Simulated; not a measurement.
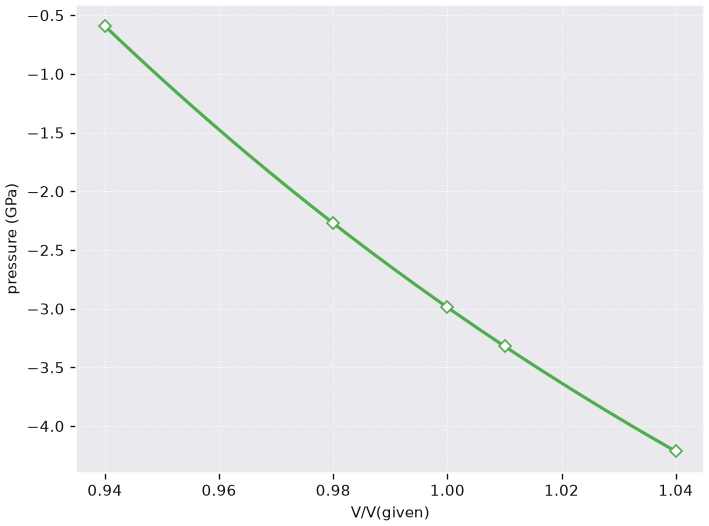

The figure shows the pressure against V/V(given).

How it was computed, with an electronic-structure code: periodic Kohn-Sham DFT of a crystal at fixed atoms, scaled to the stated factor times the given cell; pressure positive in compression, energy less spherical unpolarised free atoms. Level: LDA.

For which of these solids was it computed?
A. NbPd₃, I4/mmm (No. 139), 14.9 Å³/atom
B. Li₂S, Fm-3m (No. 225), 15.5 Å³/atom
C. SnO, P4/nmm (No. 129), 17.5 Å³/atom

B, Li₂S: pressure from −4.215 GPa to −0.591 GPa. The others give: SnO, pressure from −6.131 GPa to 3.504 GPa; NbPd₃, pressure from −12.4 GPa to 11.8 GPa.

For Li₂S, limits of the calculation: PAW files made with PBE; the volumes run don't bracket the minimum of the energy, so any equilibrium value is extrapolated.

For NbPd₃, limits of the calculation: field gradient without spin-orbit coupling on heavy atoms; no gap: field gradients move with the k mesh; the atomic fractions, and in a volume scan the shape, are frozen while scaling, which makes layered, chain and framework solids too stiff.

For SnO, limits of the calculation: field gradient without spin-orbit coupling on heavy atoms; small gap, it may come from the mesh; the atomic fractions, and in a volume scan the shape, are frozen while scaling, which makes layered, chain and framework solids too stiff.

Run times: 14 timed runs behind this (inputs of 3 to 4 atoms) needed 1.2 s to 3.1 min of wall time each (median 15 s), on one thread of Arm Neoverse V1 or Arm Neoverse V2. Launch command: `dft run input.yaml --threads 1 --pin off --max-ram 4096MiB --backend cpu --events-out ev --progress --plain --runs-dir out`. The hosts were shared, and the program was a development build.
